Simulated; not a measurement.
**What a change does: single-point calculation on AlGaN$_{2}$**

System: AlGaN$_{2}$ (P-4m2, 4 atoms in the cell).
Method of the first run: DFT r2SCAN, scalar-relativistic, plane waves, PAW, no spin polarisation.

The structure derives from a Materials Project entry. Text and figures count atoms from 1; the logs count them from 0 in places.

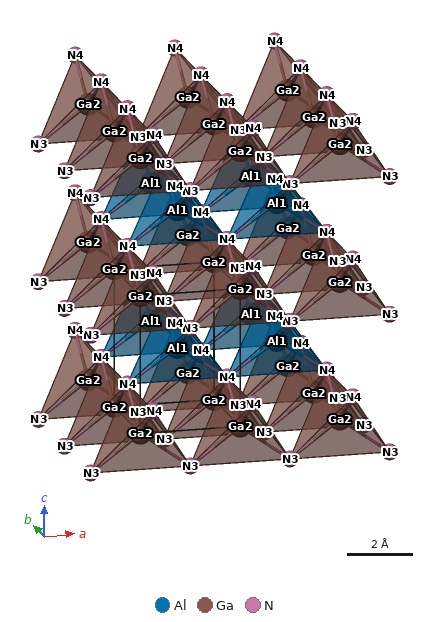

The structure (polyhedral view of the cell of the calculation, repeated 2 × 2 × 2, seen slightly off an axis; polyhedra are completed across the faces of the cell; atoms are numbered from 1 in the order of the input). An atom can appear more than once, as a periodic image.

## Input file, the first run
```yaml
crystal:
  lattice:
    - [3.1879902044, 0.0, 0.0]
    - [0.0, 3.1879902044, 0.0]
    - [0.0, 0.0, 4.42383794]
  atoms:
    - { symbol: Al, position: [0.5, 0.5, 0.5] }
    - { symbol: Ga, position: [0.0, 0.0, 0.0] }
    - { symbol: "N", position: [0.5, 0.0, 0.73826481] }
    - { symbol: "N", position: [0.0, 0.5, 0.26173519] }
basis:
  ecutwfc: 500
kpoints:
  mp_grid: { grid: [8, 8, 6] }
hamiltonian:
  xc: r2scan
scf:
  occupations: { method: gaussian, width: 0.05 }
output:
  forces: true
  stress: true
  eigenvalues: true
```

Launched with:
```bash
dft run input.yaml --threads 1 --pin off --max-ram 2560MiB --backend cpu --events-out ev --progress --plain --runs-dir out
```

Hardware: 1 thread of Intel Xeon @ 2.50GHz (Skylake/Cascade Lake), 189 GiB of memory available, shared host.

## Output, shortened to warnings, some set-up lines, iterations and results (the first run)
```
Basis set: ecut = 500 eV, 1133 PW (Γ), exchange–correlation on 96×96×144 points (64 copies of the dense FFT grid, shifted against one another)
Symmetry: 8 space group operations
k-points: 60 of 384 (time reversal used)
Initial density: superposition of atomic densities (neutral atoms: chi_scale 0, normalization atom), corrected by the library's trained network
[...]
SCF iter   1: F=—  HF=-5104.682332 eV  |F-HF|=—  |Δ(HF+E_count)|=         —  Δρ=9.61e-3  dr2=2.39e-2  dr2_τ=2.27e-1  ethr=1.77e-3  ⟨swp⟩=5.5  Hψ=5118  notcnv=0
SCF iter   2: F=—  HF=-5104.777747 eV  |F-HF|=—  |Δ(HF+E_count)|=   9.54e-2  Δρ=4.34e-3  dr2=4.67e-3  dr2_τ=1.79e-4  ethr=9.19e-5  ⟨swp⟩=2.3  Hψ=2540  notcnv=0
SCF iter   3: F=—  HF=-5104.777629 eV  |F-HF|=—  |Δ(HF+E_count)|=   1.18e-4  Δρ=2.60e-3  dr2=1.11e-3  dr2_τ=6.15e-5  ethr=1.80e-5  ⟨swp⟩=2.0  Hψ=1855  notcnv=0
SCF iter   4: F=—  HF=-5104.777622 eV  |F-HF|=—  |Δ(HF+E_count)|=   6.56e-6  Δρ=6.06e-4  dr2=1.83e-4  dr2_τ=5.14e-5  ethr=4.27e-6  ⟨swp⟩=2.0  Hψ=1678  notcnv=0
SCF iter   5: F=—  HF=-5104.777579 eV  |F-HF|=—  |Δ(HF+E_count)|=   4.31e-5  Δρ=1.34e-4  dr2=7.71e-6  dr2_τ=4.32e-7  ethr=7.03e-7  ⟨swp⟩=2.5  Hψ=1670  notcnv=0
SCF iter   6: F=—  HF=-5104.777582 eV  |F-HF|=—  |Δ(HF+E_count)|=   2.68e-6  Δρ=8.08e-5  dr2=3.14e-6  dr2_τ=1.77e-7  ethr=2.96e-8  ⟨swp⟩=2.0  Hψ=1706  notcnv=0
SCF iter   7: F=—  HF=-5104.777581 eV  |F-HF|=—  |Δ(HF+E_count)|=   3.51e-7  Δρ=3.92e-5  dr2=7.33e-7  dr2_τ=9.33e-9  ethr=1.21e-8  ⟨swp⟩=2.0  Hψ=1372  notcnv=0
SCF iter   8: F=-5104.777581 eV  HF=-5104.777581 eV  |F-HF|=4.09e-8  |Δ(HF+E_count)|=   1.16e-7  Δρ=1.21e-5  dr2=7.15e-8  dr2_τ=1.35e-9  ethr=3.85e-10  ⟨swp⟩=2.9  Hψ=3763  …
SCF 1 converged in 8 iterations: F = -5104.777581 eV  dr2 = 7.15e-8
SCF converged after 8 iterations
Free energy (F): -5104.777581 eV
Harris-Foulkes:  -5104.777581 eV  (|F-HF|=4.09e-8)
Internal energy: -5104.777581 eV  (E = F + TS)
E sigma→0 (E₀):  -5104.777581 eV
Fermi energy:    9.319194 eV
--- Per-component energies (eV) ---
  E_band       = -21.482213
  E_kinetic    = 404.784063
  E_local      = -2489.823877  (includes V_loc(G=0)·N_el)
  E_nonlocal   = 530.290108
  E_hartree    = 1128.138791
  E_xc         = -219.659658
  E_vxc        = -261.496798  (∫ρ·V_xc dr)
  E_paw        = -2739.555554  (= ΣΔE_a)
  E_vpaw       = -475.726113  (= ΣTr[D̂ρ^β])
  E_aug_tail   = -0.000007  (compensation charges beyond the density's cutoff)
  E_vtau       = 14.217708  (kinetic-family band-sum trace: ∫τ·v_τ [+ j·A + Jᵃ·Aᵃ] dr)
  E_ewald      = -1718.179140
  E_core_change = -0.772307  (= ΣΔE_core)
  E_smearing   = -0.000000  (= −TS)
  E_closure    = -0.000000  (closes the sum)
  Σ components = -5104.777581   (vs F -5104.777581, Δ=0.00e0)
--- Forces (eV/Å), atoms counted from 1 ---
  atom   1  Al    -0.00000000     0.00000000     0.00000000
  atom   2  Ga    -0.00000000     0.00000000     0.00000000
  atom   3  N      0.00000000     0.00000000     0.06556520
  atom   4  N      0.00000000     0.00000000    -0.06556520
  max |Σ_I F_I| component: 3.47e-17 eV/Å
--- Stress (GPa, compression-positive) ---
       -6.761486       0.000000      -0.000000
        0.000000      -6.761486       0.000000
       -0.000000       0.000000      -4.682060
  P = ⅓ Tr σ = -6.0683 GPa (-60.683 kbar)
```

The second run used a changed input.

## The two runs side by side

```tsv
quantity	the first run	the second run
outcome	converged	converged
free energy per atom (eV)	−1276.1944	−1276.1764
gap on the mesh (eV)	3.14	2.88
pressure (GPa)	−6.07	−10.98
volume per atom (Å³)	11.24	11.58
largest force (eV/Å)	0.066	0.107
SCF iterations	8	8
irreducible k-points	60	60
plane waves at Γ	1133	1165
wall time (shared host)	18 s	20 s
```

Which change of the input explains these differences?

The change (lines with − go, lines with + come):
```diff
-    - [0.0, 0.0, 4.42383794]
+    - [0.0, 0.0, 4.5565530782]
```

With the same functional and potentials, the second run lies 18.0 meV per atom higher. The gap on the mesh goes from 3.14 to 2.88 eV. The pressure goes from −6.07 to −10.98 GPa. The largest force goes from 0.066 to 0.107 eV/Å. The volume per atom goes from 11.24 to 11.58 Å³. The number of SCF iterations is the same. The plane waves at Γ go from 1133 to 1165.

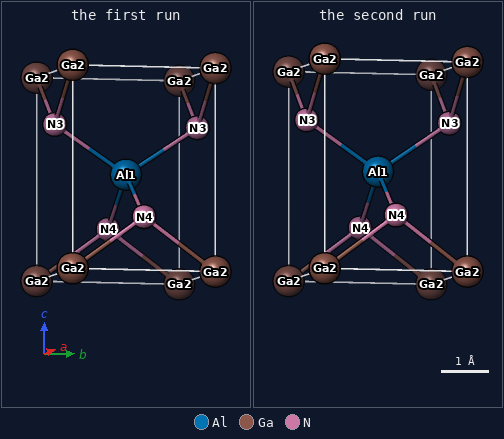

The two input geometries at one scale (ball-and-stick view of the cell of the calculation, seen at an oblique angle). No atom moves by more than 0.005 Å relative to the cell. Cell: a = b stay at 3.188 Å, c 4.424 → 4.557 Å (+3.0 %). Volume +3.0 %. Among the contacts that change: Ga2–N3 1.970 → 1.991 Å, Al1–N3 1.911 → 1.929 Å.

## Output, shortened to warnings, some set-up lines, iterations and results (the second run)
```
Basis set: ecut = 500 eV, 1165 PW (Γ), exchange–correlation on 96×96×144 points (64 copies of the dense FFT grid, shifted against one another)
Symmetry: 8 space group operations
k-points: 60 of 384 (time reversal used)
Initial density: superposition of atomic densities (neutral atoms: chi_scale 0, normalization atom), corrected by the library's trained network
[...]
SCF iter   1: F=—  HF=-5104.616323 eV  |F-HF|=—  |Δ(HF+E_count)|=         —  Δρ=9.50e-3  dr2=2.39e-2  dr2_τ=2.08e-1  ethr=1.77e-3  ⟨swp⟩=5.5  Hψ=5084  notcnv=0
SCF iter   2: F=—  HF=-5104.705931 eV  |F-HF|=—  |Δ(HF+E_count)|=   8.96e-2  Δρ=4.30e-3  dr2=4.71e-3  dr2_τ=1.79e-4  ethr=9.21e-5  ⟨swp⟩=2.2  Hψ=2537  notcnv=0
SCF iter   3: F=—  HF=-5104.705774 eV  |F-HF|=—  |Δ(HF+E_count)|=   1.57e-4  Δρ=2.56e-3  dr2=1.12e-3  dr2_τ=5.99e-5  ethr=1.81e-5  ⟨swp⟩=2.0  Hψ=1845  notcnv=0
SCF iter   4: F=—  HF=-5104.705803 eV  |F-HF|=—  |Δ(HF+E_count)|=   2.87e-5  Δρ=6.91e-4  dr2=2.48e-4  dr2_τ=5.80e-5  ethr=4.32e-6  ⟨swp⟩=2.0  Hψ=1667  notcnv=0
SCF iter   5: F=—  HF=-5104.705739 eV  |F-HF|=—  |Δ(HF+E_count)|=   6.35e-5  Δρ=1.39e-4  dr2=8.88e-6  dr2_τ=4.78e-7  ethr=9.55e-7  ⟨swp⟩=2.2  Hψ=1508  notcnv=0
SCF iter   6: F=—  HF=-5104.705736 eV  |F-HF|=—  |Δ(HF+E_count)|=   2.78e-6  Δρ=8.34e-5  dr2=3.60e-6  dr2_τ=2.05e-7  ethr=3.41e-8  ⟨swp⟩=2.1  Hψ=1657  notcnv=0
SCF iter   7: F=—  HF=-5104.705736 eV  |F-HF|=—  |Δ(HF+E_count)|=   4.20e-7  Δρ=4.38e-5  dr2=9.70e-7  dr2_τ=1.34e-8  ethr=1.39e-8  ⟨swp⟩=2.0  Hψ=1372  notcnv=0
SCF iter   8: F=-5104.705736 eV  HF=-5104.705736 eV  |F-HF|=5.47e-8  |Δ(HF+E_count)|=   1.54e-7  Δρ=1.36e-5  dr2=9.53e-8  dr2_τ=1.76e-9  ethr=3.85e-10  ⟨swp⟩=3.0  Hψ=3850  …
SCF 1 converged in 8 iterations: F = -5104.705736 eV  dr2 = 9.53e-8
SCF converged after 8 iterations
Free energy (F): -5104.705736 eV
Harris-Foulkes:  -5104.705736 eV  (|F-HF|=5.47e-8)
Internal energy: -5104.705736 eV  (E = F + TS)
E sigma→0 (E₀):  -5104.705736 eV
Fermi energy:    8.862472 eV
--- Per-component energies (eV) ---
  E_band       = -30.022566
  E_kinetic    = 402.305265
  E_local      = -2519.541116  (includes V_loc(G=0)·N_el)
  E_nonlocal   = 529.971449
  E_hartree    = 1139.580555
  E_xc         = -218.793130
  E_vxc        = -260.329552  (∫ρ·V_xc dr)
  E_paw        = -2739.456669  (= ΣΔE_a)
  E_vpaw       = -475.775537  (= ΣTr[D̂ρ^β])
  E_aug_tail   = -0.000004  (compensation charges beyond the density's cutoff)
  E_vtau       = 14.190987  (kinetic-family band-sum trace: ∫τ·v_τ [+ j·A + Jᵃ·Aᵃ] dr)
  E_ewald      = -1697.999779
  E_core_change = -0.772307  (= ΣΔE_core)
  E_smearing   = -0.000000  (= −TS)
  E_closure    = -0.000000  (closes the sum)
  Σ components = -5104.705736   (vs F -5104.705736, Δ=0.00e0)
--- Forces (eV/Å), atoms counted from 1 ---
  atom   1  Al    -0.00000000     0.00000000     0.00000000
  atom   2  Ga    -0.00000000     0.00000000     0.00000000
  atom   3  N      0.00000000     0.00000000     0.10689802
  atom   4  N      0.00000000     0.00000000    -0.10689802
  max |Σ_I F_I| component: 2.78e-17 eV/Å
--- Stress (GPa, compression-positive) ---
      -10.304378       0.000000      -0.000000
        0.000000     -10.304378       0.000000
       -0.000000       0.000000     -12.336872
  P = ⅓ Tr σ = -10.9819 GPa (-109.819 kbar)
```

For the first run: The cell is under a tension of 6.1 GPa at this level, so it is not at its volume of zero pressure. For the second run: The cell is under a tension of 11.0 GPa at this level, so it is not at its volume of zero pressure.
